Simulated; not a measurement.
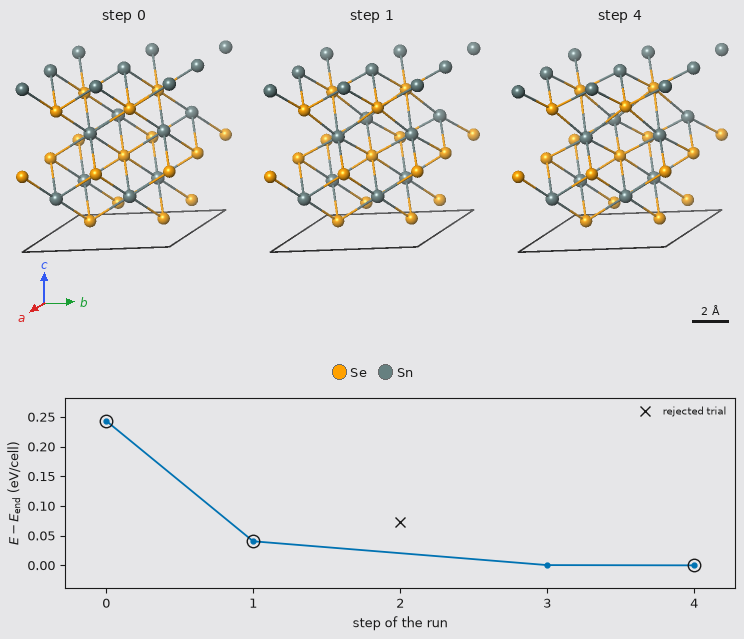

Frames of a constrained relaxation of a slab of composition SnSe (cut from the Fm-3m phase), marked on the history of the run. A ball-and-stick model of the 2 × 2 repeat of the cell, outlined in the plane, without the vacuum, seen slightly off an axis.

Case: clean slab, lower half held. The slab is the (1 1 1) face of SnSe. 3 atoms are held fixed.

Computed with an electronic-structure code, DFT PBEsol, scalar-relativistic, plane waves, PAW. (plane-wave cutoff 420 eV; k-point mesh 9 × 9 × 1; occupations gaussian; smearing width 0.05 eV; no spin polarisation; dipole correction; atoms relaxed in a fixed cell; force threshold 0.03 eV/Å; at most 70 steps)

What happens along the run?

Answer. A Sn atom moves most: 0.25 Å along the normal (−c). Largest moves by element: Sn 0.25 Å, Se 0.14 Å. The lattice vectors keep their values. Some distances before and after: Se–Sn 2.973 → 3.213 Å, Se–Sn 2.973 → 2.819 Å. Bond angles that change, for instance: Sn–Se–Sn 180.0° → 169.6°, Se–Sn–Se 180.0° → 170.2°, Se–Sn–Se 90.0° → 81.7°. After 3 accepted moves (4 points after the start) the energy has fallen by 0.243 eV per cell of the calculation. Largest force component left free by the constraints: 0.91 eV/Å at the start, 0.011 eV/Å at the end. The line search rejected the trial step at point 2 of the run, counted from 0. From step 0 to 1: a Sn atom moves most (0.19 Å), energy −0.203 eV per cell of the calculation. From step 1 to 4: a Se atom moves most (0.07 Å), energy −40.5 meV per cell of the calculation.

```tsv
step	E − E(0), meV/atom	largest force component, eV/Å	note
0	0.00	0.9140	
1	-33.80	0.5387	
2	-28.47	0.8646	rejected
3	-40.48	0.0500	
4	-40.55	0.0112
```

Time and hardware: a run of the PBEsol relaxation behind this (6 atoms in its input) needed 92 s of wall time on 2 threads of Arm Neoverse V1, with a peak memory of 0.7 GiB. Launch command: `dft run input.yaml --threads 2 --pin off --max-ram 5120MiB --backend cpu --events-out ev --progress --plain --runs-dir out`. The host was shared with other jobs. The program was a development build.
